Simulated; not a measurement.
```
Fe Co
1.0
     2.45867    0.00000    0.00000
     0.00000    2.45867    0.00000
     0.00000    0.00000    7.02384
Fe Co
1 3
Direct
  0.00000 0.00000 0.00000
  0.50000 0.50000 0.74338
  0.00000 0.00000 0.50000
  0.50000 0.50000 0.25662
```

Space group P4/mmm; a cell that goes back to a database of computed crystals (as listed there, or changed since), not necessarily the ambient phase; the SCF solution may not be the lowest one; PAW files of the earlier set (soft_1); spin-polarised.

All numbers below come from DFT PBEsol, scalar-relativistic, plane waves, PAW.

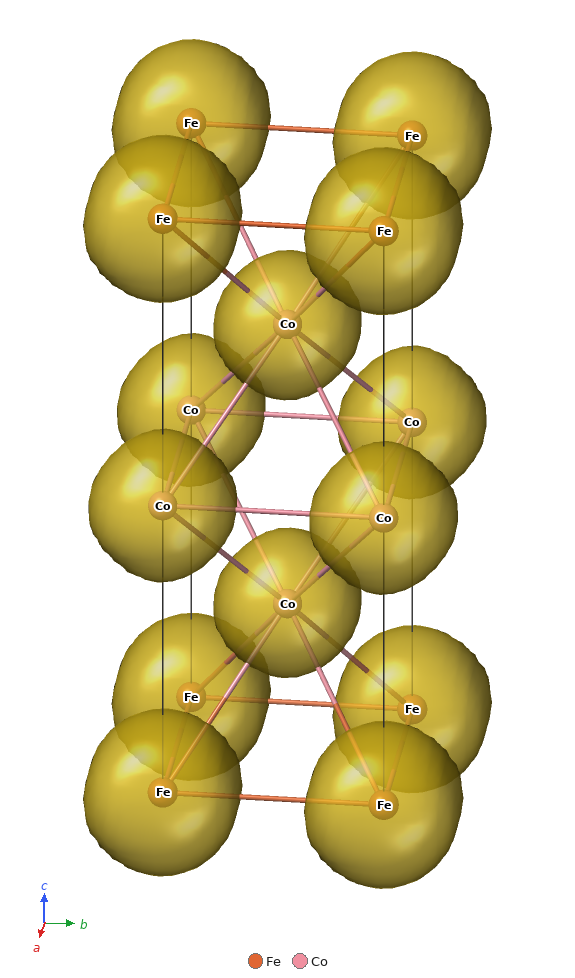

FeCo$_{3}$. Isosurfaces of the spin density (up minus down) at +0.1 (yellow) and −0.1 e/Å³ (cyan), seen at an oblique angle. Sticks mark near contacts.

Where is the spin, and how is it ordered?

Answer. The largest spin moments sit on Fe: +2.4 μB; Co: +1.7 μB (×3) in one cell of 4 atoms: parallel moments (a ferromagnetic arrangement) in this solution. The cell of the calculation (4 atoms) carries 7.2 μB of net spin moment. Only one sign reaches the isovalue.

A run of the PBEsol single point behind this (4 atoms in its input) took 31 s (wall time) on 4 threads of Arm Neoverse V1, with a peak memory of 0.96 GiB. The command was `dft run input.yaml --threads 4 --pin off --max-ram 8192MiB --backend cpu --events-out ev --progress --plain --runs-dir out`. The host was shared, and the program was a development build.
